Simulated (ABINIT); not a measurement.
# Electronic-structure run, with input and output: BiTe

- system: BiTe (2 atoms in the cell)
- method: Kohn-Sham DFT of a periodic cell, PBE, spin-orbit coupling, JTH PAW PBE v2.0 (ABINIT 10.8.3)

The structure derives from an entry of the Crystallography Open Database. The run did not end well.

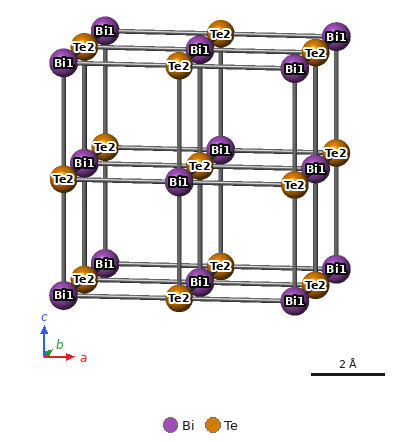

Fig. 1: The structure as given in the input (ball-and-stick view of the cell 4 times as large as that of the calculation, set on its symmetry axes, seen slightly off an axis; atoms are numbered from 1 in the order of the input).

### Input
```
# Datasets: ground state, then fixed potential
ndtset 2

# Pseudopotentials
pp_dirpath "./"
pseudos "Bi.GGA_PBE-JTH.xml, Te.GGA_PBE-JTH.xml"

# Structure
acell 3*1.0
rprim
     0.0000000000     6.1132640132     6.1132640132
     6.1132640132     0.0000000000     6.1132640132
     6.1132640132     6.1132640132     0.0000000000
ntypat 2
znucl 83 52
natom 2
typat 1 2
xred
     0.0000000000     0.0000000000     0.0000000000
     0.5000000000     0.5000000000     0.5000000000

# Plane-wave basis
ecut 22.0
pawecutdg 44.0
pawxcdev 0

# Exchange and correlation
ixc 11

# Bands and occupations
occopt 3
tsmear 0.05 eV

# Spin
nspinor 2
nspden 1
pawspnorb 1

# SCF cycle
nstep 100

# Output
iomode 3
prtwf 0
prteig 0
prtebands 0
enunit 1
prtden1 1
prtvha1 1
prtvclmb1 1
prtpot1 1

# Dataset 1
kptopt1 4
ngkpt1 7 7 7
nshiftk1 1
shiftk1 0.0 0.0 0.0
nband1 30
tolvrs1 1.0e-9

# Dataset 2: bands along G-X-W-K-G-L-U-W-L-K
iscf2 -2
getden2 1
nband2 42
nbdbuf2 8
tolwfr2 1.0e-11
kptopt2 -9
ndivsm2 8
prteig2 1
kptbounds2
     0.0000000000     0.0000000000     0.0000000000
     0.5000000000     0.0000000000     0.5000000000
     0.5000000000     0.2500000000     0.7500000000
     0.3750000000     0.3750000000     0.7500000000
     0.0000000000     0.0000000000     0.0000000000
     0.5000000000     0.5000000000     0.5000000000
     0.6250000000     0.2500000000     0.6250000000
     0.5000000000     0.2500000000     0.7500000000
     0.5000000000     0.5000000000     0.5000000000
     0.3750000000     0.3750000000     0.7500000000
```

Launched with:
```bash
abinit run.abi > log 2>&1
```

### The program's output
```
.Version 10.8.3 of ABINIT
 DATASET    1 : space group F4 3 2 (#209); Bravais cF (face-center cubic)
================================================================================
 Values of the parameters that define the memory need for DATASET  1.
     intxc =       0    ionmov =       0      iscf =      17    lmnmax =      18
     lnmax =       6     mgfft =      40  mpssoang =       3    mqgrid =    3001
     natom =       2  nloc_mem =       2    nspden =       1   nspinor =       2
    nsppol =       1      nsym =      24    n1xccc =       1    ntypat =       2
    occopt =       3   xclevel =       2
       mpw =        2259          nfft =       64000          nkpt =          21
 PAW method is used; the additional fine FFT grid is defined by:
   mgfftf=        54    nfftf =    157464
================================================================================
================================================================================

 DATASET    2 : space group F4 3 2 (#209); Bravais cF (face-center cubic)
================================================================================
 Values of the parameters that define the memory need for DATASET  2.
     intxc =       0    ionmov =       0      iscf =      -2    lmnmax =      18
     lnmax =       6     mgfft =      40  mpssoang =       3    mqgrid =    3001
     natom =       2  nloc_mem =       2    nspden =       1   nspinor =       2
    nsppol =       1      nsym =      24    n1xccc =       1    ntypat =       2
    occopt =       3   xclevel =       2
       mpw =        2272          nfft =       64000          nkpt =         139
 PAW method is used; the additional fine FFT grid is defined by:
   mgfftf=        54    nfftf =    157464
================================================================================
================================================================================

--------------------------------------------------------------------------------
------------- Echo of variables that govern the present computation ------------
--------------------------------------------------------------------------------
 -outvars: echo values of preprocessed input variables --------
            acell      1.0000000000E+00  1.0000000000E+00  1.0000000000E+00 Bohr
              amu      2.08980370E+02  1.27600000E+02
             ecut      2.20000000E+01 Hartree
           enunit           1
           getden1          0
           getden2          1
             iscf1         17
             iscf2         -2
                       outvar_i_n : Printing only first  50 k-points.
              ixc          11
           jdtset        1    2
                       outvar_i_n : Printing only first  50 k-points.
           kptopt1          4
           kptopt2         -9
         kptrlatt        7    0    0      0    7    0      0    0    7
          kptrlen1     6.05182261E+01
          kptrlen2     3.00000000E+01
            natom           2
            nband1         30
            nband2         42
           nbdbuf1          0
           nbdbuf2          8
           ndtset           2
           ndivsm1          0
           ndivsm2          8
            ngfft          40      40      40
          ngfftdg          54      54      54
             nkpt1         21
             nkpt2        139
          nspinor           2
            nstep         100
             nsym          24
           ntypat           2
           occopt           3
        pawcpxocc           2
        pawecutdg      4.40000000E+01 Hartree
        pawspnorb           1
         pawxcdev           0
        prtebands           0
           prteig1          0
           prteig2          1
           prtpot1          1
           prtpot2          0
         prtvclmb1          1
         prtvclmb2          0
           prtvha1          1
           prtvha2          0
            prtwf           0
            rprim      0.0000000000E+00  6.1132640132E+00  6.1132640132E+00
                       6.1132640132E+00  0.0000000000E+00  6.1132640132E+00
                       6.1132640132E+00  6.1132640132E+00  0.0000000000E+00
           shiftk1     0.00000000E+00  0.00000000E+00  0.00000000E+00
           shiftk2     5.00000000E-01  5.00000000E-01  5.00000000E-01
          spgroup         209
           tolvrs1     1.00000000E-09
           tolvrs2     0.00000000E+00
           tolwfr1     0.00000000E+00
           tolwfr2     1.00000000E-11
           tsmear      1.83746611E-03 Hartree
            typat      1  2
           useylm           1
                       outvars : Printing only first  50 k-points.
           xangst      0.0000000000E+00  0.0000000000E+00  0.0000000000E+00
                       3.2349999978E+00  3.2349999978E+00  3.2349999978E+00
            xcart      0.0000000000E+00  0.0000000000E+00  0.0000000000E+00
                       6.1132640132E+00  6.1132640132E+00  6.1132640132E+00
             xred      0.0000000000E+00  0.0000000000E+00  0.0000000000E+00
                       5.0000000000E-01  5.0000000000E-01  5.0000000000E-01
            znucl       83.00000   52.00000

================================================================================

 chkinp: Checking input parameters for consistency, jdtset=   1.

 chkinp: Checking input parameters for consistency, jdtset=   2.

================================================================================
== DATASET  1 ==================================================================

--- !DatasetInfo
iteration_state: {dtset: 1, }
dimensions: {natom: 2, nkpt: 21, mband: 30, nsppol: 1, nspinor: 2, nspden: 1, mpw: 2259, }
cutoff_energies: {ecut:  22.0, pawecutdg:  44.0, }
electrons: {nelect:   2.10000000E+01, charge:   0.00000000E+00, occopt:   3.00000000E+00, tsmear:   1.83746611E-03, }
meta: {optdriver: 0, ionmov: 0, optcell: 0, iscf: 17, paral_kgb: 0, }
...

 Exchange-correlation functional for the present dataset will be:
  GGA: Perdew-Burke-Ernzerhof functional - ixc=11
  J.P.Perdew, K.Burke, M.Ernzerhof, PRL 77, 3865 (1996)

 Real(R)+Recip(G) space primitive vectors, cartesian coordinates (Bohr,Bohr^-1):
 R(1)=  0.0000000  6.1132640  6.1132640  G(1)= -0.0817894  0.0817894  0.0817894
 R(2)=  6.1132640  0.0000000  6.1132640  G(2)=  0.0817894 -0.0817894  0.0817894
 R(3)=  6.1132640  6.1132640  0.0000000  G(3)=  0.0817894  0.0817894 -0.0817894
 Unit cell volume ucvol=  4.5692977E+02 bohr^3
 Angles (23,13,12)=  6.00000000E+01  6.00000000E+01  6.00000000E+01 degrees

 Coarse grid specifications (used for wave-functions):

 getcut: wavevector=  0.0000  0.0000  0.0000  ngfft=  40  40  40
         ecut(hartree)=     22.000   => boxcut(ratio)=   2.19127

 Fine grid specifications (used for densities):

 getcut: wavevector=  0.0000  0.0000  0.0000  ngfft=  54  54  54
         ecut(hartree)=     44.000   => boxcut(ratio)=   2.09249

--- Pseudopotential description ------------------------------------------------
- pspini: atom type   1  psp file is ./Bi.GGA_PBE-JTH.xml
 Pseudopotential format is: paw10
 basis_size (lnmax)=  6 (lmn_size= 18), orbitals=   0   0   1   1   2   2
 Spheres core radius: rc_sph= 2.41230754
 Shapefunction is BESSEL type: shapef(r,l)=aa(1,l)*jl(q(1,l)*r)+aa(2,l)*jl(q(2,l)*r)
 Radius for shape functions =  2.20555141
 Compensation charge density is not taken into account in XC energy/potential

- pspini: atom type   2  psp file is ./Te.GGA_PBE-JTH.xml
 Pseudopotential format is: paw10
 basis_size (lnmax)=  4 (lmn_size=  8), orbitals=   0   0   1   1
 Spheres core radius: rc_sph= 2.31107438
 Shapefunction is SIN type: shapef(r)=[sin(pi*r/rshp)/(pi*r/rshp)]**2
 Radius for shape functions =  2.10488624
 Compensation charge density is not taken into account in XC energy/potential

   2.90070400E+03                                ecore*ucvol(ha*bohr**3)
--------------------------------------------------------------------------------

================================================================================

--- !BeginCycle
iteration_state: {dtset: 1, }
solver: {iscf: 17, nstep: 100, nline: 4, wfoptalg: 10, }
tolerances: {tolvrs: 1.00E-09, }
...

     iter   Etot(hartree)      deltaE(h)  residm     nres2
 ETOT  1  -78.804480299545    -7.880E+01 2.572E+01 3.335E+00
 ETOT  2  -80.527052156431    -1.723E+00 2.078E-01 2.666E+00
 ETOT  3  -80.522442737002     4.609E-03 6.681E-02 7.598E-01
 ETOT  4  -80.521238186020     1.205E-03 1.329E-02 2.988E-01
 ETOT  5  -80.520489130343     7.491E-04 5.487E-03 5.438E-02
 ETOT  6  -80.520353955790     1.352E-04 5.987E-03 1.058E-03
 ETOT  7  -80.520393591422    -3.964E-05 4.044E-03 5.389E-04
 ETOT  8  -80.520394982099    -1.391E-06 2.753E-03 1.280E-04
 ETOT  9  -80.520395166733    -1.846E-07 2.565E-03 3.472E-05
 ETOT 10  -80.520395222224    -5.549E-08 1.176E-03 9.178E-07
 ETOT 11  -80.520395226047    -3.823E-09 1.855E-03 1.281E-07
 ETOT 12  -80.520395226198    -1.505E-10 1.629E-03 3.029E-09
 ETOT 13  -80.520395226351    -1.526E-10 1.050E-03 1.855E-09
 ETOT 14  -80.520395226319     3.124E-11 1.918E-03 2.577E-10

 At SCF step   14       nres2   =  2.58E-10 < tolvrs=  1.00E-09 =>converged.

 Cartesian components of stress tensor (hartree/bohr^3)
  sigma(1 1)= -6.75615291E-05  sigma(3 2)=  0.00000000E+00
  sigma(2 2)= -6.75615291E-05  sigma(3 1)=  0.00000000E+00
  sigma(3 3)= -6.75615291E-05  sigma(2 1)=  0.00000000E+00

--- !ResultsGS
iteration_state: {dtset: 1, }
comment   : Summary of ground state results
lattice_vectors:
- [  0.0000000,   6.1132640,   6.1132640, ]
- [  6.1132640,   0.0000000,   6.1132640, ]
- [  6.1132640,   6.1132640,   0.0000000, ]
lattice_lengths: [   8.64546,    8.64546,    8.64546, ]
lattice_angles: [ 60.000,  60.000,  60.000, ] # degrees, (23, 13, 12)
lattice_volume:   4.5692977E+02
convergence: {deltae:  3.124E-11, res2:  2.577E-10, residm:  1.918E-03, diffor: null, }
etotal    :  -8.05203952E+01
entropy   :   0.00000000E+00
fermie    :   1.53663390E-03
cartesian_stress_tensor: # hartree/bohr^3
- [ -6.75615291E-05,   0.00000000E+00,   0.00000000E+00, ]
- [  0.00000000E+00,  -6.75615291E-05,   0.00000000E+00, ]
- [  0.00000000E+00,   0.00000000E+00,  -6.75615291E-05, ]
pressure_GPa:   1.9877E+00
xred      :
- [  0.0000E+00,   0.0000E+00,   0.0000E+00, Bi]
- [  5.0000E-01,   5.0000E-01,   5.0000E-01, Te]
cartesian_forces: # hartree/bohr
- [ -0.00000000E+00,  -0.00000000E+00,  -0.00000000E+00, ]
- [ -0.00000000E+00,  -0.00000000E+00,  -0.00000000E+00, ]
force_length_stats: {min:   0.00000000E+00, max:   0.00000000E+00, mean:   0.00000000E+00, }
...

 Integrated electronic density in atomic spheres:
 ------------------------------------------------
 Atom  Sphere_radius  Integrated_density
    1        2.41231         12.16672686
    2        2.31107          3.09875156

================================================================================

 ----iterations are completed or convergence reached----

 Mean square residual over all n,k,spin=   55.821E-07; max=  19.183E-04
 reduced coordinates (array xred) for    2 atoms
       0.000000000000      0.000000000000      0.000000000000
       0.500000000000      0.500000000000      0.500000000000
 rms dE/dt=  0.0000E+00; max dE/dt=  0.0000E+00; dE/dt below (all hartree)
    1       0.000000000000      0.000000000000      0.000000000000
    2       0.000000000000      0.000000000000      0.000000000000

 cartesian coordinates (angstrom) at end:
    1      0.00000000000000     0.00000000000000     0.00000000000000
    2      3.23499999782420     3.23499999782420     3.23499999782420

 cartesian forces (hartree/bohr) at end:
    1     -0.00000000000000    -0.00000000000000    -0.00000000000000
    2     -0.00000000000000    -0.00000000000000    -0.00000000000000
 frms,max,avg= 0.0000000E+00 0.0000000E+00   0.000E+00  0.000E+00  0.000E+00 h/b

 cartesian forces (eV/Angstrom) at end:
    1     -0.00000000000000    -0.00000000000000    -0.00000000000000
    2     -0.00000000000000    -0.00000000000000    -0.00000000000000
 frms,max,avg= 0.0000000E+00 0.0000000E+00   0.000E+00  0.000E+00  0.000E+00 e/A
 length scales=  1.000000000000  1.000000000000  1.000000000000 bohr
              =  0.529177210544  0.529177210544  0.529177210544 angstroms
 Fermi (or HOMO) energy (eV) =   0.04181   Average Vxc (eV)=  -9.09050
 Eigenvalues (   eV  ) for nkpt=  21  k points:
 kpt#   1, nband= 30, wtk=  0.00292, kpt=  0.0000  0.0000  0.0000 (reduced coord)
 -24.55277  -24.55277  -24.55277  -24.55277  -21.58384  -21.58384  -21.58384  -21.58384
 -21.58226  -21.58226  -13.33571  -13.33571   -7.91216   -7.91216   -3.26629   -3.26629
  -2.01826   -2.01826   -2.01826   -2.01826    0.87559    0.87559    3.03300    3.03300
   3.03300    3.03300    4.83717    4.83717    4.84021    4.86305
 prteigrs : prtvol=0 or 1, do not print more k-points.

--- !EnergyTerms
iteration_state     : {dtset: 1, }
comment             : Components of total free energy in Hartree
kinetic             :  7.20890550112193E+00
hartree             :  2.28252983606754E+01
xc                  : -6.63163375365692E+00
Ewald energy        : -5.69581535170431E+01
psp_core            :  6.34824912687490E+00
local_psp           : -7.18333716565876E+01
PAW spherical_terms :  1.85208023333000E+01
internal            : -8.05199036053154E+01
'-kT*entropy'       : -4.98977584448029E-04
total_energy        : -8.05204025828999E+01
total_energy_eV     : -2.19107177536517E+03
...

--- !EnergyTermsDC
iteration_state     : {dtset: 1, }
comment             : '"Double-counting" decomposition of free energy'
band_energy         : -1.06865996201029E+01
Ewald energy        : -5.69581535170431E+01
psp_core            :  6.34824912687490E+00
xc_dc               : -2.35606597473460E+01
PAW spherical_terms :  4.33726750888230E+00
internal            : -8.05198962487349E+01
'-kT*entropy'       : -4.98977584448029E-04
total_energy_dc     : -8.05203952263193E+01
total_energy_dc_eV  : -2.19107157518242E+03
...

--- !EnergyTermsWithPAWCore
iteration_state     : {dtset: 1, }
comment             : 'Components of total free energy, including PAW core contributions'
Total energy        : -2.83255540062189E+04
Total energy DC     : -2.83255539988623E+04
Total energy (eV)   : -7.70777590694616E+05
Total energy DC (eV): -7.70777590494433E+05
...

 Cartesian components of stress tensor (hartree/bohr^3)
  sigma(1 1)= -6.75615291E-05  sigma(3 2)=  0.00000000E+00
  sigma(2 2)= -6.75615291E-05  sigma(3 1)=  0.00000000E+00
  sigma(3 3)= -6.75615291E-05  sigma(2 1)=  0.00000000E+00

-Cartesian components of stress tensor (GPa)         [Pressure=  1.9877E+00 GPa]
- sigma(1 1)= -1.98772881E+00  sigma(3 2)=  0.00000000E+00
- sigma(2 2)= -1.98772881E+00  sigma(3 1)=  0.00000000E+00
- sigma(3 3)= -1.98772881E+00  sigma(2 1)=  0.00000000E+00

================================================================================
== DATASET  2 ==================================================================

--- !DatasetInfo
iteration_state: {dtset: 2, }
dimensions: {natom: 2, nkpt: 139, mband: 42, nsppol: 1, nspinor: 2, nspden: 1, mpw: 2272, }
cutoff_energies: {ecut:  22.0, pawecutdg:  44.0, }
electrons: {nelect:   2.10000000E+01, charge:   0.00000000E+00, occopt:   3.00000000E+00, tsmear:   1.83746611E-03, }
meta: {optdriver: 0, ionmov: 0, optcell: 0, iscf: -2, paral_kgb: 0, }
...

 mkfilename : getden/=0, take file _DEN from output of DATASET   1.

 Exchange-correlation functional for the present dataset will be:
  GGA: Perdew-Burke-Ernzerhof functional - ixc=11
  J.P.Perdew, K.Burke, M.Ernzerhof, PRL 77, 3865 (1996)

 Real(R)+Recip(G) space primitive vectors, cartesian coordinates (Bohr,Bohr^-1):
 R(1)=  0.0000000  6.1132640  6.1132640  G(1)= -0.0817894  0.0817894  0.0817894
 R(2)=  6.1132640  0.0000000  6.1132640  G(2)=  0.0817894 -0.0817894  0.0817894
 R(3)=  6.1132640  6.1132640  0.0000000  G(3)=  0.0817894  0.0817894 -0.0817894
 Unit cell volume ucvol=  4.5692977E+02 bohr^3
 Angles (23,13,12)=  6.00000000E+01  6.00000000E+01  6.00000000E+01 degrees

 Coarse grid specifications (used for wave-functions):

 getcut: wavevector=  0.0000  0.0000  0.0000  ngfft=  40  40  40
         ecut(hartree)=     22.000   => boxcut(ratio)=   2.19127

 Fine grid specifications (used for densities):

 getcut: wavevector=  0.0000  0.0000  0.0000  ngfft=  54  54  54
         ecut(hartree)=     44.000   => boxcut(ratio)=   2.09249
--------------------------------------------------------------------------------

================================================================================
```

### What the run reported

| quantity | value |
| --- | --- |
| outcome | stopped at the time limit |
| space group (tolerance 0.01 Å) | Fm-3m (225) |
| electrons treated | 21 |
| free energy | −2191.0716 eV |
| Fermi energy of the self-consistent step | 0.042 eV |
| gap on the k-point mesh | none (metallic) |
| pressure | 1.99 GPa |
| largest force (length of the vector) | under 0.001 eV/Å |
| hardware | 1 thread of Arm Neoverse V1, 24 GiB of memory available, shared host |
| wall time | 18 min |
| peak memory | 0.52 GiB |

### What went wrong

The run was cut off by its time limit, so the output is incomplete.
